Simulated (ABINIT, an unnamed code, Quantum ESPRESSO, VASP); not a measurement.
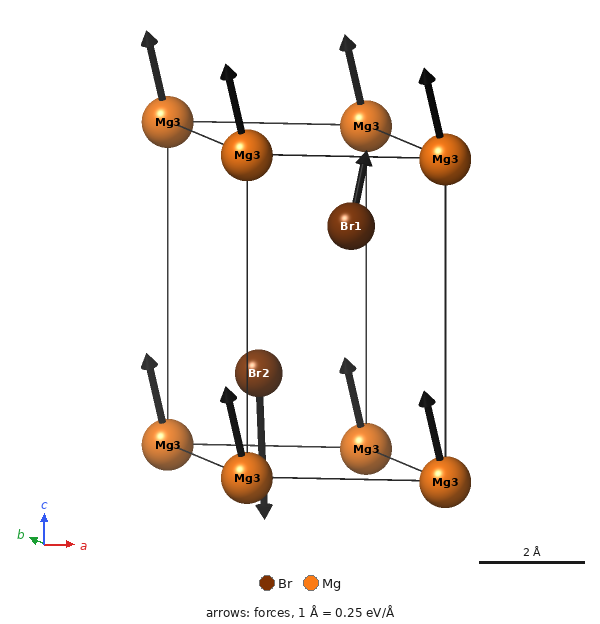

MgBr₂ (3 atoms) with its atoms moved off their places at random, by some hundredths of an ångström. The arrows are the forces from unnamed-code LAPW (all-electron). The parent cell is a structure as deposited in the Crystallography Open Database.

```
Br Mg
1.0
     3.81000    0.00000    0.00000
    -1.90500    3.29956    0.00000
     0.00000    0.00000    6.26000
Br Mg
2 1
Direct
  0.65492 0.32592 0.75235
  0.32416 0.66408 0.25718
  0.00177 0.00699 0.99622
```

The same cell was run in four programs or potential sets. Alike in all runs: functional PBE; k mesh 8 × 8 × 5 on the run's cell of 3 atoms; occupations fermi-dirac, width 0.05 eV; no spin polarisation; no spin-orbit coupling. The table gives the size of the force on each atom, with the net force on the cell removed.

| program | force on Br1 (eV/Å) | force on Br2 (eV/Å) | force on Mg3 (eV/Å) |
| --- | --- | --- | --- |
| unnamed-code LAPW (all-electron) | 0.266 | 0.611 | 0.381 |
| Quantum ESPRESSO (SSSP 1.3 efficiency) | 0.285 | 0.627 | 0.376 |
| VASP (PBE potentials, release 64 Br, Mg) | ? | ? | ? |
| ABINIT (JTH PAW PBE v2.0) | 0.264 | 0.605 | 0.382 |

> What does VASP (PBE potentials, release 64 Br, Mg) give?

0.280 eV/Å on Br1, 0.625 eV/Å on Br2 and 0.380 eV/Å on Mg3. The medians of the other rows are 0.266, 0.611, 0.381 eV/Å.

> How well do the programs agree?

The force on Br2, the largest, spans 0.605 to 0.627 eV/Å. Against the median force vectors, the rows deviate by 0.008 eV/Å rms as a rule and by 0.014 eV/Å at most. With one functional throughout, the spread comes from potentials, basis sets and numerical settings. Deviations count direction as well as size.

Caveat: the cell's inner coordinates are idealised or old, which leaves forces on the atoms.

Cost of the runs:

- unnamed code: 71 s of wall time on 2 threads of an Arm Neoverse V1, started by `dft run input.yaml --threads 2 --pin off --max-ram 6144MiB --backend cpu --events-out ev --progress --plain --runs-dir out`.
- Quantum ESPRESSO: on 1 thread of an Arm Neoverse V2, started by `OMP_NUM_THREADS=1 pw.x -in pw.in > pw.out`.
- VASP: on 1 core of an Intel Xeon Platinum 8559C (Emerald Rapids), started by `mpirun -np 1 vasp_std > vasp.out`.
- ABINIT: on 1 thread of an Arm Neoverse V1, started by `abinit run.abi > log 2>&1`.

Each time is that of a single run on a host shared with other jobs, which can slow it. A run may also have computed things that aren't shown. The unnamed code was a development build. The version of Quantum ESPRESSO was 7.5.
